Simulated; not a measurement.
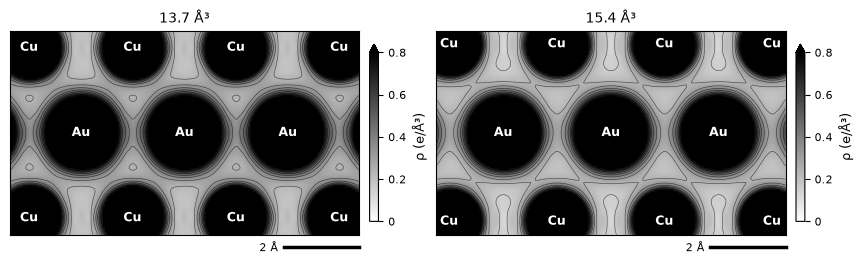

CuAu. The valence charge density (pseudo) of cells scaled evenly to different volumes (given per atom above each panel), on the (101) plane of each (indices in the axes of the cell below), at one length scale and on one colour scale.

All numbers below come from an electronic-structure code, Kohn-Sham DFT of a periodic cell, PBE0, built-in PAW.

Core electrons are frozen (PAW), and the valence fields are smoothed inside the atomic spheres.

The largest cell:

```
CELL_PARAMETERS angstrom
2.86588 0.00000 0.00000
0.00000 2.86588 0.00000
0.00000 0.00000 3.75727
ATOMIC_POSITIONS crystal
Au 0.00000 0.00000 0.00000
Cu 0.50000 0.50000 0.50000
```

| volume (Å³/atom) | Cu–Au contact in the plane (Å) | ρ at its midpoint (e/Å³) | pressure (GPa) | 
| --- | --- | --- | --- |
| 13.68 | 2.655 | 0.322 | 13.5 | 
| 13.97 | 2.674 | ? | ? | 
| 15.43 | 2.763 | 0.263 | −4.8 | 

> Estimate the missing row, and compare with the calculation.

Over the known rows ln ρ falls by 1.87 per Å of Cu–Au distance (the line through the two), which gives 0.311 e/Å³ at 2.674 Å; the calculation gives 0.310 e/Å³. For the pressure, a straight line in volume between the neighbouring rows gives 10.5 GPa; the calculation gives 9.7, lower because pressure rises ever faster on compression.

Timing: 3 timed runs behind this (PBE0 single point; inputs of 2 atoms) needed 20 to 25 s of wall time each, on 2 threads of Arm Neoverse V1. Launch command: `dft run input.yaml --threads 2 --pin off --max-ram 5632MiB --backend cpu --events-out ev --progress --plain --runs-dir out`. The hosts were shared with other jobs. The program was a development build.
